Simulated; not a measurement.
Geometry relaxation, with input and output: InP (part 4 of 4)

InP (20 atoms in the cell); DFT PBE, scalar-relativistic, plane waves, PAW; cutoff 420 eV, 1×1×6 k-mesh, Gaussian smearing of 0.05 eV, collinear spins. The structure derives from an entry of the Crystallography Open Database. The run did not end well. It belongs to a series of runs on one base structure; here: wire along [0 0 1], 20 atoms a period.

Geometry of the input (Å; fractional positions):
```
17.9000  0.0000  0.0000
0.0000  18.2000  0.0000
0.0000  0.0000  5.9601
In 0.2503  0.5000  0.0000
In 0.5832  0.5000  0.0000
P  0.3335  0.2544  0.7500
P  0.3335  0.5819  0.7500
P  0.6665  0.5819  0.7500
In 0.2503  0.3363  0.5000
In 0.2503  0.6637  0.5000
In 0.5832  0.3363  0.5000
In 0.5832  0.6637  0.5000
P  0.3335  0.4181  0.2500
P  0.3335  0.7456  0.2500
P  0.6665  0.4181  0.2500
In 0.4168  0.5000  0.5000
In 0.7497  0.5000  0.5000
P  0.5000  0.2544  0.2500
P  0.5000  0.5819  0.2500
In 0.4168  0.3363  0.0000
In 0.4168  0.6637  0.0000
P  0.5000  0.4181  0.7500
P  0.5000  0.7456  0.7500
```

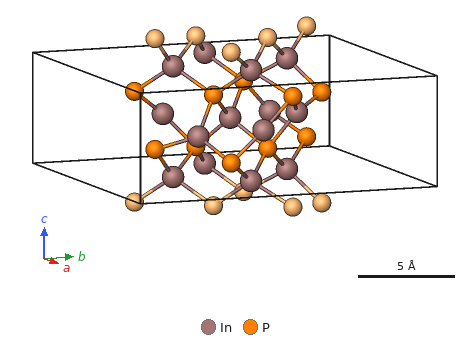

*The geometry at step 8 of the log (ball-and-stick view of the cell of the calculation, with the vacuum cut short, seen slightly off an axis; neighbours outside the cell are drawn fainter).*

Trajectory as extended XYZ, continued
```
20
Lattice="17.9000 0.0000 0.0000 0.0000 18.2000 0.0000 0.0000 0.0000 5.8586" Properties=species:S:1:pos:R:3:forces:R:3 step=6 energy=-63528.60985 pressure_GPa=-0.09
In    3.9637    9.1000    0.0000   -0.2531   0.0000   0.0000
In   10.5981    9.1000    0.0000   -0.0073   0.0000   0.0000
P     6.0764    4.3802    4.3801   -0.0709   0.0275   0.0516
P     5.9658   10.4434    4.5137   -0.0961  -0.0660   0.0505
P    12.1723   10.8276    4.5865   -0.0594   0.0150  -0.0011
In    5.2031    6.2282    3.1586    0.5332  -0.1245  -0.1535
In    5.2031   11.9718    2.7000    0.5332   0.1245   0.1535
In   10.0759    6.4137    2.5127    0.0028  -0.0795  -0.0860
In   10.0759   11.7863    3.3459    0.0028   0.0795   0.0860
P     5.9658    7.7566    1.3449   -0.0961   0.0660  -0.0505
P     6.0764   13.8198    1.4785   -0.0709  -0.0275  -0.0516
P    12.1723    7.3724    1.2721   -0.0594  -0.0150   0.0011
In    7.5063    9.1000    2.9293    0.0916   0.0000   0.0000
In   12.5381    9.1000    2.9293   -0.3124   0.0000   0.0000
P     8.8139    4.4840    1.6234   -0.0943  -0.0209   0.0886
P     9.0016   10.5738    1.3806   -0.0151   0.0175   0.0263
In    7.4377    5.9602    0.0295    0.0404  -0.0543  -0.0065
In    7.4377   12.2398   -0.0295    0.0404   0.0543   0.0065
P     9.0016    7.6262    4.4780   -0.0151  -0.0175  -0.0263
P     8.8139   13.7160    4.2352   -0.0943   0.0209  -0.0886
20
Lattice="17.9000 0.0000 0.0000 0.0000 18.2000 0.0000 0.0000 0.0000 5.8457" Properties=species:S:1:pos:R:3:forces:R:3 step=7 energy=-63528.89755 pressure_GPa=-0.04
In    3.8601    9.1000    0.0000   -0.0971   0.0000   0.0000
In   10.5808    9.1000    0.0000   -0.0584   0.0000   0.0000
P     6.0921    4.3379    4.3943   -0.0699   0.0272   0.0644
P     5.9643   10.4073    4.5483   -0.0634  -0.0135  -0.0003
P    12.1487   10.8381    4.5820   -0.0792  -0.0078   0.0018
In    5.3894    6.1878    3.0925    0.3749  -0.1511  -0.2136
In    5.3894   12.0122    2.7532    0.3749   0.1511   0.2136
In   10.0531    6.3880    2.4793    0.0319  -0.0995  -0.0285
In   10.0531   11.8120    3.3664    0.0319   0.0995   0.0285
P     5.9643    7.7927    1.2974   -0.0634   0.0135   0.0003
P     6.0921   13.8621    1.4515   -0.0699  -0.0272  -0.0644
P    12.1487    7.3619    1.2637   -0.0792   0.0078  -0.0018
In    7.5214    9.1000    2.9229    0.0108   0.0000   0.0000
In   12.4029    9.1000    2.9229   -0.1288   0.0000   0.0000
P     8.7689    4.4539    1.6560   -0.1125  -0.0060   0.0797
P     9.0029   10.5897    1.3879   -0.0048   0.0300   0.0274
In    7.4479    5.9375    0.0317    0.0598   0.0042  -0.0439
In    7.4479   12.2625   -0.0317    0.0598  -0.0042   0.0439
P     9.0029    7.6103    4.4578   -0.0048  -0.0300  -0.0274
P     8.7689   13.7461    4.1897   -0.1125   0.0060  -0.0797
20
Lattice="17.9000 0.0000 0.0000 0.0000 18.2000 0.0000 0.0000 0.0000 5.8645" Properties=species:S:1:pos:R:3:forces:R:3 step=8 energy=-63529.09830 pressure_GPa=-0.01
In    3.8683    9.1000    0.0000    0.0110   0.0000   0.0000
In   10.4974    9.1000    0.0000    0.0902   0.0000   0.0000
P     6.1353    4.2580    4.3995   -0.0916   0.0175   0.0474
P     6.0118   10.4447    4.5995   -0.1331  -0.1087   0.0174
P    12.0845   10.8345    4.6026   -0.0614  -0.0221   0.0560
In    5.5411    6.0874    3.0207    0.3140  -0.1689  -0.2595
In    5.5411   12.1126    2.8438    0.3140   0.1689   0.2595
In   10.0095    6.3298    2.4338    0.1135  -0.0554   0.0187
In   10.0095   11.8702    3.4307    0.1135   0.0554  -0.0187
P     6.0118    7.7553    1.2649   -0.1331   0.1087  -0.0174
P     6.1353   13.9420    1.4650   -0.0916  -0.0175  -0.0474
P    12.0845    7.3655    1.2619   -0.0614   0.0221  -0.0560
In    7.5094    9.1000    2.9322   -0.0018   0.0000   0.0000
In   12.2887    9.1000    2.9322   -0.1200   0.0000   0.0000
P     8.6875    4.4069    1.6736   -0.1119  -0.0070   0.0957
P     9.0077   10.6239    1.4372   -0.0698  -0.0248   0.0012
In    7.4907    5.8961   -0.0366    0.0505   0.0362   0.0317
In    7.4907   12.3039    0.0366    0.0505  -0.0362  -0.0317
P     9.0077    7.5761    4.4273   -0.0698   0.0248  -0.0012
P     8.6875   13.7931    4.1909   -0.1119   0.0070  -0.0957
20
Lattice="17.9000 0.0000 0.0000 0.0000 18.2000 0.0000 0.0000 0.0000 5.8735" Properties=species:S:1:pos:R:3:forces:R:3 step=9 energy=-63529.30088 pressure_GPa=-0.03
In    3.8233    9.1000    0.0000    0.0060   0.0000   0.0000
In   10.4924    9.1000    0.0000   -0.0974   0.0000   0.0000
P     6.1432    4.2309    4.4259   -0.0489   0.0667   0.0577
P     6.0007   10.4194    4.6386   -0.0466   0.0063  -0.0042
P    12.0643   10.8321    4.6233   -0.0074  -0.0223  -0.0131
In    5.6877    6.0120    2.9229    0.2803  -0.1857  -0.1699
In    5.6877   12.1880    2.9505    0.2803   0.1857   0.1699
In   10.0170    6.3115    2.4354   -0.0045  -0.0543   0.0416
In   10.0170   11.8885    3.4381   -0.0045   0.0543  -0.0416
P     6.0007    7.7806    1.2348   -0.0466  -0.0063   0.0042
P     6.1432   13.9691    1.4475   -0.0489  -0.0667  -0.0577
P    12.0643    7.3679    1.2501   -0.0074   0.0223   0.0131
In    7.4929    9.1000    2.9367   -0.0210   0.0000   0.0000
In   12.2005    9.1000    2.9367   -0.0126   0.0000   0.0000
P     8.6256    4.4105    1.7368   -0.1768   0.0764   0.0712
P     9.0002   10.6216    1.4480    0.0293  -0.0069   0.0444
In    7.5067    5.8971   -0.0388    0.0371   0.0361  -0.0387
In    7.5067   12.3029    0.0388    0.0371  -0.0361   0.0387
P     9.0002    7.5784    4.4254    0.0293   0.0069  -0.0444
P     8.6256   13.7895    4.1367   -0.1768  -0.0764  -0.0712
20
Lattice="17.9000 0.0000 0.0000 0.0000 18.2000 0.0000 0.0000 0.0000 5.8931" Properties=species:S:1:pos:R:3:forces:R:3 step=10 energy=-63529.52136 pressure_GPa=-0.02
In    3.8094    9.1000    0.0000    0.0011   0.0000   0.0000
In   10.4652    9.1000    0.0000   -0.0346   0.0000   0.0000
P     6.1497    4.2128    4.4770   -0.0680   0.0613   0.0506
P     5.9998   10.4169    4.6721    0.0038   0.0241  -0.0197
P    12.0492   10.8271    4.6396   -0.0406   0.0183   0.0054
In    5.8397    5.9277    2.8450    0.3054  -0.2142  -0.1309
In    5.8397   12.2723    3.0481    0.3054   0.2142   0.1309
In   10.0069    6.2957    2.4366    0.0012  -0.0275  -0.0019
In   10.0069   11.9043    3.4565    0.0012   0.0275   0.0019
P     5.9998    7.7831    1.2211    0.0038  -0.0241   0.0197
P     6.1497   13.9872    1.4161   -0.0680  -0.0613  -0.0506
P    12.0492    7.3729    1.2535   -0.0406  -0.0183  -0.0054
In    7.4766    9.1000    2.9466   -0.0873   0.0000   0.0000
In   12.1629    9.1000    2.9466   -0.0204   0.0000   0.0000
P     8.5180    4.4444    1.7945   -0.1989   0.1214   0.0725
P     9.0073   10.6161    1.4764    0.0307   0.0113  -0.0009
In    7.5223    5.9198   -0.0668    0.0369   0.0809  -0.0526
In    7.5223   12.2802    0.0668    0.0369  -0.0809   0.0526
P     9.0073    7.5839    4.4167    0.0307  -0.0113   0.0009
P     8.5180   13.7556    4.0987   -0.1989  -0.1214  -0.0725
```

Outcome

| quantity | value |
| --- | --- |
| outcome | stopped at the time limit |
| wall time | 27 min (CPU time 1.7 h) |
| peak memory | 6 GiB |

What went wrong

The run was cut off by its time limit, so the output is incomplete. Warnings of the run: starting moments were lost or changed.

Hardware used: 4 threads of Intel Xeon Platinum 8259CL (Skylake/Cascade Lake). The host was shared with other jobs. The program was a development build.
